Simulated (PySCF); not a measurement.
**A series of single points on AgCl**

System: AgCl (Fm-3m, 2 atoms in the cell).
Method: Kohn-Sham DFT of a periodic cell in Gaussian orbitals, LDA, DZVP-MOLOPT-SR/GTH-PBE, no spin polarisation (PySCF 2.14.0).

The 7 runs differ only in the geometry, by an even scaling of the cell at fixed fractional positions. The structure derives from an entry of the Crystallography Open Database.

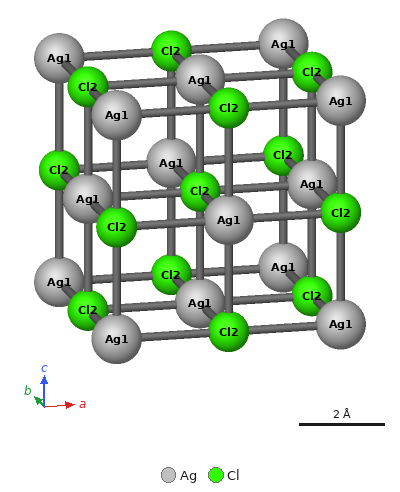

Figure 1. The structure of run 4 (ball-and-stick view of the cell 4 times as large as that of the calculation, set on its symmetry axes, seen slightly off an axis; atoms are numbered from 1 in the order of the input). An atom can appear more than once, as a periodic image.

## Input of run 4
```python
import json
import numpy as np
from pyscf.pbc import gto, scf, dft, df
from pyscf.pbc.tools import pyscf_ase
from ase.spacegroup import crystal

atoms = crystal(['Ag', 'Cl'], [[0.0, 0.0, 0.0], [0.5, 0.0, 0.0]],
                spacegroup=225, setting=1, cellpar=[5.47, 5.47, 5.47, 90.0, 90.0, 90.0], primitive_cell=True)  # Fm-3m: Ag 4a, Cl 4b
cell = pyscf_ase.cell_from_ase(atoms)
cell.basis = {'Ag': 'DZVP-MOLOPT-SR-GTH-q11', 'Cl': 'DZVP-MOLOPT-SR-GTH-q7'}
cell.pseudo = {'Ag': 'GTH-PBE-q11', 'Cl': 'GTH-PBE-q7'}
cell.ke_cutoff = 77  # hartree
cell.exp_to_discard = 0.02
cell.precision = 1e-08
cell.max_memory = 5880  # MB
cell.verbose = 4
cell.build()

res = {}
kpts = cell.make_kpts([4, 4, 4])
mf = dft.KRKS(cell, kpts, xc='LDA_X,LDA_C_PW')
mf = mf.multigrid_numint()
mf = mf.smearing(sigma=0.00183747, method='fermi')  # hartree
mf.conv_tol = 1e-07
mf.max_cycle = 60

atoms.calc = pyscf_ase.PySCF(method=mf)
print('ASE energy = %.8f eV' % atoms.get_potential_energy())
mf = atoms.calc.method_scan
res.update(converged=bool(mf.converged), e_tot=mf.e_tot, nelec=cell.nelectron, nao=cell.nao, mesh=list(map(int, cell.mesh)), a=cell.lattice_vectors().tolist(), coords=cell.atom_coords().tolist(),
           mo_energy=[np.real(x).tolist() for x in mf.mo_energy], mo_occ=[np.real(x).tolist() for x in mf.mo_occ])
res.update(e_free=mf.e_free, e_zero=mf.e_zero)
res.update(kpts=cell.get_scaled_kpts(kpts).tolist())
res['parts'] = {k: float(np.real(v)) for k, v in mf.scf_summary.items() if np.isscalar(v)}
json.dump(res, open('results.json', 'w'))
if not mf.converged:
    raise SystemExit('SCF not converged')

print('levels (eV)')
for i, kp in enumerate(res['kpts'][:40]):
    print('k %7.4f %7.4f %7.4f  ' % tuple(kp), ' '.join('%.3f' % (x * 27.211386) for x in res['mo_energy'][i][:14]))

# Mulliken populations
dm, s = np.asarray(mf.make_rdm1()), np.asarray(mf.get_ovlp())
sites = cell.aoslice_by_atom()[:, 2:]
tot = np.einsum('kij,kji->i', dm, s).real / len(kpts)
res['mulliken'] = [cell.atom_charge(i) - tot[a0:a1].sum() for i, (a0, a1) in enumerate(sites)]
print('Mulliken charges', np.round(res['mulliken'], 5))
res['done'] = True
json.dump(res, open('results.json', 'w'))
```

Command:
```bash
OMP_NUM_THREADS=4 python -u run.py > log
```

Lattice vectors (Å) and fractional positions of run 4:
```
   0.000000    2.735000    2.735000
   2.735000    0.000000    2.735000
   2.735000    2.735000    0.000000
Ag  0.000000  0.000000  0.000000
Cl  0.500000  0.500000  0.500000
```

Run 2 has the same physical settings and fractional positions; its lattice vectors (Å) are:
```
   0.000000    2.698036    2.698036
   2.698036    0.000000    2.698036
   2.698036    2.698036    0.000000
```

## Results, with one run withheld

| run | volume per atom (Å³) | free energy per atom, from the lowest run given (meV) | gap on the mesh (eV) |
| --- | --- | --- | --- |
| 1 | 19.231 | 4.09 | 0.51 |
| 2 | 19.640 | ? | ? |
| 3 | 20.049 | 0.00 | 0.50 |
| 4 | 20.458 | 2.86 | 0.50 |
| 5 | 20.868 | 8.49 | 0.50 |
| 6 | 21.277 | 16.58 | 0.50 |
| 7 | 21.686 | 26.85 | 0.51 |

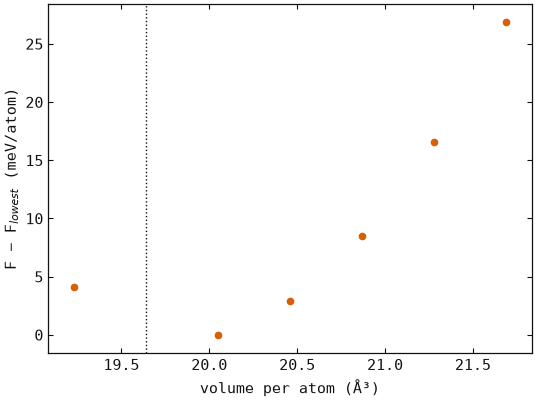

Figure 2. Free energy per atom of the runs given; the dotted line marks run 2.

Estimate the energy of run 2 from the others.

A cubic polynomial in V^(−2/3) (the Birch–Murnaghan form), fitted to the 6 runs given, misses them by at most 0.01 meV per atom. With x = V^(−2/3) − 0.13321 Å⁻², it reads F = 4.108 − 2845.9 x + 4.5678e+05 x² + 1.4513e+06 x³ (meV per atom). At run 2 it gives 0.28 meV per atom, and the run itself gives 0.27. The fit has its minimum at 19.877 Å³ per atom, where V d²F/dV² gives 62.6 GPa: the bulk modulus at this level, since symmetry fixes the shape and the positions.

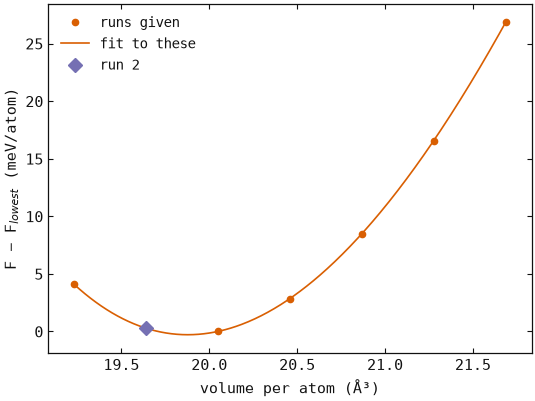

Figure 3. The fit and the withheld run.

## Output, shortened to warnings, some set-up lines, iterations and results (run 2)
```
[...]
cycle= 1 E= -51.8826268387936  delta_E= 0.0309  |g|= 0.995  |ddm|= 21.2
cycle= 2 E= -51.8795542910517  delta_E= 0.00307  |g|= 1.44  |ddm|= 18.5
cycle= 3 E= -51.8919229658198  delta_E= -0.0124  |g|= 0.185  |ddm|= 9.88
cycle= 4 E= -51.8921569304184  delta_E= -0.000234  |g|= 0.0204  |ddm|= 0.384
cycle= 5 E= -51.8921585856584  delta_E= -1.66e-06  |g|= 0.000264  |ddm|= 0.114
cycle= 6 E= -51.8921585640219  delta_E= 2.16e-08  |g|= 1.11e-05  |ddm|= 0.00259
    sigma = 0.00183747  Optimized mu = 0.295223454164  entropy = 0.00796991031287
nelec by numeric integration = 17.999999999999982
    Total E(T) = -51.892158564013  Free energy = -51.8921732084841  E0 = -51.8921658862485
Extra cycle  E= -51.892158564013  delta_E= 8.94e-12  |g|= 1.65e-05  |ddm|= 7.32e-05
converged SCF energy = -51.892158564013
ASE energy = -1412.05755810 eV
levels (eV)
k  0.0000  0.0000  0.0000   -8.052 4.840 4.840 4.840 4.868 4.868 4.980 4.980 4.980 8.227 18.356 18.356 18.356 21.414
k -0.0000 -0.0000  0.2500   -7.785 2.798 3.433 3.433 5.075 5.075 5.367 6.751 6.751 10.419 15.347 16.679 16.679 20.044
k -0.0000 -0.0000  0.5000   -7.477 1.554 2.878 2.878 5.325 5.325 5.690 7.725 7.725 11.436 14.624 15.095 15.095 23.379
k  0.0000  0.0000  0.7500   -7.785 2.798 3.433 3.433 5.075 5.075 5.367 6.751 6.751 10.419 15.347 16.679 16.679 20.044
k  0.0000  0.2500 -0.0000   -7.785 2.798 3.433 3.433 5.075 5.075 5.367 6.751 6.751 10.419 15.347 16.679 16.679 20.044
k  0.0000  0.2500  0.2500   -7.728 2.483 4.112 4.112 4.618 4.989 5.679 5.679 6.115 11.064 14.932 16.110 17.953 17.953
k -0.0000  0.2500  0.5000   -7.470 2.223 2.975 3.274 5.009 5.384 5.595 6.497 6.544 11.494 14.078 15.831 17.083 19.980
k -0.0000  0.2500  0.7500   -7.531 2.093 2.963 3.266 5.190 5.306 5.767 5.788 7.633 12.618 13.809 15.181 15.820 20.001
k  0.0000  0.5000 -0.0000   -7.477 1.554 2.878 2.878 5.325 5.325 5.690 7.725 7.725 11.436 14.624 15.095 15.095 23.379
k  0.0000  0.5000  0.2500   -7.470 2.223 2.975 3.274 5.009 5.384 5.595 6.497 6.544 11.494 14.078 15.831 17.083 19.980
k  0.0000  0.5000  0.5000   -7.455 2.553 4.084 4.084 4.402 5.112 5.475 5.475 5.606 9.657 15.343 16.428 19.528 19.528
k -0.0000  0.5000  0.7500   -7.470 2.223 2.975 3.274 5.009 5.384 5.595 6.497 6.544 11.494 14.078 15.831 17.083 19.980
k -0.0000  0.7500  0.0000   -7.785 2.798 3.433 3.433 5.075 5.075 5.367 6.751 6.751 10.419 15.347 16.679 16.679 20.044
k -0.0000  0.7500  0.2500   -7.531 2.093 2.963 3.266 5.190 5.306 5.767 5.788 7.633 12.618 13.809 15.181 15.820 20.001
k -0.0000  0.7500  0.5000   -7.470 2.223 2.975 3.274 5.009 5.384 5.595 6.497 6.544 11.494 14.078 15.831 17.083 19.980
k  0.0000  0.7500  0.7500   -7.728 2.483 4.112 4.112 4.618 4.989 5.679 5.679 6.115 11.064 14.932 16.110 17.953 17.953
k  0.2500  0.0000  0.0000   -7.785 2.798 3.433 3.433 5.075 5.075 5.367 6.751 6.751 10.419 15.347 16.679 16.679 20.044
k  0.2500  0.0000  0.2500   -7.728 2.483 4.112 4.112 4.618 4.989 5.679 5.679 6.115 11.064 14.932 16.110 17.953 17.953
k  0.2500 -0.0000  0.5000   -7.470 2.223 2.975 3.274 5.009 5.384 5.595 6.497 6.544 11.494 14.078 15.831 17.083 19.980
[...]
```

Timing: 7 timed runs behind this (inputs of 2 atoms) needed 60 to 72 s of wall time each (median 65 s), on 4 threads of AMD EPYC 7R43 (Zen 3). The hosts were shared with other jobs.
